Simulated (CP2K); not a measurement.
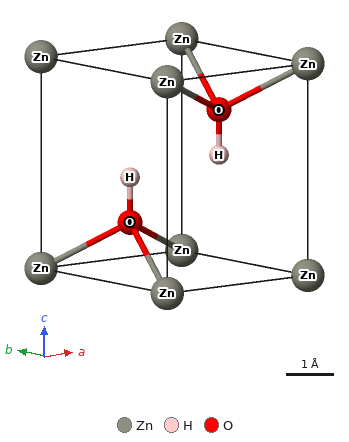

**Figure 1.** The input geometry (ball-and-stick view of the cell of the calculation, seen at an oblique angle). An atom can appear more than once, as a periodic image.

# Single-point calculation of ZnH₂O₂

The run: single-point calculation of ZnH₂O₂ (5 atoms in the cell). Method and program: DFT, PBE, Gaussian and plane waves, basis DZVP-MOLOPT-SR-GTH, GTH potentials (CP2K 2026.2).

The structure derives from a Materials Project entry. The geometry comes from this level: r2scan-rvv10 (a point of a series of volumes). It belongs to a series of runs on one base structure; here: volume +12%.

### Input file
```
&GLOBAL
 PROJECT run
 RUN_TYPE ENERGY_FORCE
 PRINT_LEVEL LOW
&END GLOBAL
&FORCE_EVAL
 METHOD QS
 STRESS_TENSOR ANALYTICAL
 &DFT
  BASIS_SET_FILE_NAME BASIS_MOLOPT
  POTENTIAL_FILE_NAME GTH_POTENTIALS
  &QS
   EXTRAPOLATION USE_GUESS
  &END QS
  &MGRID
   CUTOFF 500
   REL_CUTOFF 50
  &END MGRID
  &XC
   &XC_FUNCTIONAL PBE
   &END XC_FUNCTIONAL
  &END XC
  &KPOINTS
   SCHEME MONKHORST-PACK 5 5 5
   SYMMETRY F
   FULL_GRID F
  &END KPOINTS
  &SCF
   ADDED_MOS 11
   EPS_SCF 1e-6
   MAX_SCF 80
   &DIAGONALIZATION
   &END DIAGONALIZATION
   &MIXING
    METHOD BROYDEN_MIXING
    ALPHA 0.3
   &END MIXING
   &SMEAR
    METHOD FERMI_DIRAC
    ELECTRONIC_TEMPERATURE [K] 232
   &END SMEAR
   &PRINT
    &ITERATION_INFO
    &END ITERATION_INFO
   &END PRINT
  &END SCF
 &END DFT
 &SUBSYS
  &CELL
   A 3.29666348 0.00000000 0.00000000
   B -1.64833174 2.85499432 0.00000000
   C -0.00000000 0.00000000 4.69857667
  &END CELL
  &COORD
   SCALED
   Zn -0.00000000 -0.00000000 -0.00000000
   H 0.66666667 0.33333333 0.55857469
   H 0.33333333 0.66666667 0.44142531
   O 0.66666667 0.33333333 0.77179295
   O 0.33333333 0.66666667 0.22820705
  &END COORD
  &KIND Zn
   BASIS_SET DZVP-MOLOPT-SR-GTH
   POTENTIAL GTH-PBE
  &END KIND
  &KIND H
   BASIS_SET DZVP-MOLOPT-SR-GTH
   POTENTIAL GTH-PBE
  &END KIND
  &KIND O
   BASIS_SET DZVP-MOLOPT-SR-GTH
   POTENTIAL GTH-PBE
  &END KIND
 &END SUBSYS
 &PRINT
  &STRESS_TENSOR
  &END STRESS_TENSOR
  &FORCES
  &END FORCES
 &END PRINT
&END FORCE_EVAL
```

Machine: 2 threads of Arm Neoverse V2, 24 GiB of memory available, shared host.

Run as:
```bash
cp2k.psmp -i run.inp
```

### Log
```
4y5rft

 CP2K| version string:                                       CP2K version 2026.2
 CP2K|            -lib tblite libvori libbqb
 CP2K| Input file name                                                   run.inp

 GLOBAL| Force Environment number                                              1
 GLOBAL| Cholesky decomposition library                                ScaLAPACK
 GLOBAL| Direct generalized diagonalization requested                          F
 GLOBAL| Matrix multiplication library                                 ScaLAPACK

 GENERATE|  Preliminary Number of Bonds generated:                             0
 GENERATE|  Achieved consistency in connectivity generation.

 *******************************************************************************
 *******************************************************************************
 **                                                                           **
 **     #####                         ##              ##                      **
 **    ##   ##            ##          ##              ##                      **
 **   ##     ##                       ##            ######                    **
 **   ##     ##  ##   ##  ##   #####  ##  ##   ####   ##    #####    #####    **
 **   ##     ##  ##   ##  ##  ##      ## ##   ##      ##   ##   ##  ##   ##   **
 **   ##  ## ##  ##   ##  ##  ##      ####     ###    ##   ######   ######    **
 **    ##  ###   ##   ##  ##  ##      ## ##      ##   ##   ##       ##        **
 **     #######   #####   ##   #####  ##  ##  ####    ##    #####   ##        **
 **           ##                                                    ##        **
 **                                                                           **
 **                                                ... make the atoms dance   **
 **                                                                           **
 **                      J. Chem. Phys. 152, 194103 (2020)                    **
 **                                                                           **
 *******************************************************************************

 TOTAL NUMBERS AND MAXIMUM NUMBERS

  Total number of            - Atomic kinds:                                   3
                             - Atoms:                                          5
                             - Shell sets:                                     5
                             - Shells:                                        23
                             - Primitive Cartesian functions:                 26
                             - Cartesian basis functions:                     68
                             - Spherical basis functions:                     61

  Maximum angular momentum of- Orbital basis functions:                        3
                             - Local part of the GTH pseudopotential:          2
                             - Non-local part of the GTH pseudopotential:      4

 SCF PARAMETERS         Density guess:                                    ATOMIC
                        --------------------------------------------------------
                        max_scf:                                              80
                        max_scf_history:                                       0
                        max_diis:                                              4
                        --------------------------------------------------------
                        eps_scf:                                        1.00E-06
                        eps_scf_history:                                0.00E+00
                        eps_diis:                                       1.00E-01
                        eps_eigval:                                     1.00E-05
                        --------------------------------------------------------
                        level_shift [a.u.]:                             0.000000
                        added MOs                                        11    0
                        --------------------------------------------------------
                        Mixing method:                            BROYDEN_MIXING
                                                charge density mixing in g-space
                        --------------------------------------------------------
                        Smear method:                                FERMI_DIRAC
                        Electronic temperature [K]:                        232.0
                        Electronic temperature [a.u.]:                  7.35E-04
                        Accuracy threshold:                             1.00E-10
                        --------------------------------------------------------
                        No outer SCF

 Extrapolation method: initial_guess

 Number of electrons:                                                         26
 Number of occupied orbitals:                                                 13
 Number of molecular orbitals:                                                24

 Number of orbital functions:                                                 61
 Number of independent orbital functions:                                     61

 SCF WAVEFUNCTION OPTIMIZATION

  ------------------------------------------------------------------------------
     1 NoMix/Diag. 0.30E+00    0.8     1.85528649       -93.5879746473 -9.36E+01
     2 Broy./Diag. 0.30E+00    1.1     0.23571058       -90.8250733735  2.76E+00
     3 Broy./Diag. 0.30E+00    1.1     0.06697512       -93.5302964319 -2.71E+00
     4 Broy./Diag. 0.30E+00    1.1     0.01692054       -93.9093993759 -3.79E-01
     5 Broy./Diag. 0.30E+00    1.1     0.00740428       -93.8143643622  9.50E-02
     6 Broy./Diag. 0.30E+00    1.1     0.00291107       -93.8376730198 -2.33E-02
     7 Broy./Diag. 0.30E+00    1.1     0.00049585       -93.8182564753  1.94E-02
     8 Broy./Diag. 0.30E+00    1.1     0.00006688       -93.8235963995 -5.34E-03
     9 Broy./Diag. 0.30E+00    1.1     0.00004849       -93.8243383331 -7.42E-04
    10 Broy./Diag. 0.30E+00    1.1     0.00000495       -93.8241054504  2.33E-04
    11 Broy./Diag. 0.30E+00    1.1     0.00000722       -93.8241046173  8.33E-07
    12 Broy./Diag. 0.30E+00    1.1     0.00000039       -93.8241189852 -1.44E-05

  *** SCF run converged in    12 steps ***

  Electronic density on regular grids:        -25.9999999756        0.0000000244
  Core density on regular grids:               25.9999999984       -0.0000000016
  Total charge density on r-space grids:        0.0000000228
  Total charge density g-space grids:           0.0000000228

  Overlap energy of the core charge distribution:               0.00000001312674
  Self energy of the core charge distribution:               -165.52365622365508
  Core Hamiltonian energy:                                     50.23377797597891
  Hartree energy:                                              38.25410856477090
  Exchange-correlation energy:                                -16.78834931541476
  Electronic entropic energy:                                  -0.00000000000000
  Fermi energy:                                                 0.08874008647294

  Total energy:                                               -93.82411898519329
  Total energy (extrapolated to T->0):                        -93.82411898519329

 ENERGY| Total FORCE_EVAL ( QS ) energy [hartree]            -93.824118341590804

 FORCES| Atomic forces [hartree/bohr]
 FORCES|   Atom     x               y               z               |f|
 FORCES|      1  2.52926593E-13  1.22269117E-11  9.75326386E-10   9.75403056E-10
 FORCES|      2 -1.24886649E-06  7.09810770E-07  2.26795637E-02   2.26795638E-02
 FORCES|      3  1.24886641E-06 -7.09792455E-07 -2.26795650E-02   2.26795650E-02
 FORCES|      4 -5.27134582E-06  3.04088903E-06 -1.34886950E-02   1.34886964E-02
 FORCES|      5  5.27134600E-06 -3.04091935E-06  1.34886953E-02   1.34886967E-02
 FORCES| Sum     3.52973993E-13  2.25062550E-13  7.43850467E-12
 FORCES| Total atomic force                                       7.45027487E-12

 STRESS| Analytical stress tensor [bar]
 STRESS|                        x                   y                   z
 STRESS|      x       -3.78308901215E+04  -2.87527839203E+02   3.30845259407E+01
 STRESS|      y       -2.87527839203E+02  -3.81629790477E+04  -1.89996646301E+01
 STRESS|      z        3.30845259407E+01  -1.89996646301E+01  -1.19163036411E+05
 STRESS| 1/3 Trace                                            -6.50523018599E+04
 STRESS| Determinant                                          -1.72030471413E+14

 STRESS| Eigenvectors and eigenvalues of the analytical stress tensor [bar]
 STRESS|                        1                   2                   3
 STRESS| Eigenvalues  -1.19163054271E+05  -3.83289632309E+04  -3.76648880781E+04
 STRESS|      x          -0.000405958620      0.499954557500      0.866051543288
 STRESS|      y           0.000233122477      0.866051638434     -0.499954503151
 STRESS|      z           0.999999890426      0.000001064759      0.000468131773
```

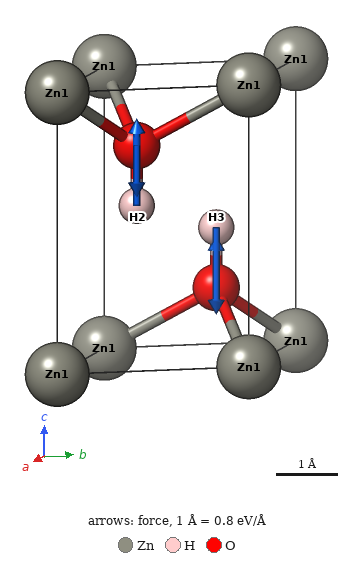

**Figure 2.** Forces on the atoms as blue arrows (ball-and-stick view of the cell of the calculation, seen slightly off an axis; atoms are numbered from 1 in the order of the input). The largest act on H2, H3 (1.17 eV/Å); O4, O5 (0.69 eV/Å). The geometry is not a stationary point of this energy.

### Results in brief

```csv
quantity,value
outcome,converged
space group (tolerance 0.01 Å),P-3m1 (164)
free energy,−2553.0843 eV
pressure,−6.51 GPa
largest force (length of the vector),1.166 eV/Å
wall time,17 s (CPU time 28 s)
peak memory,0.29 GiB
```
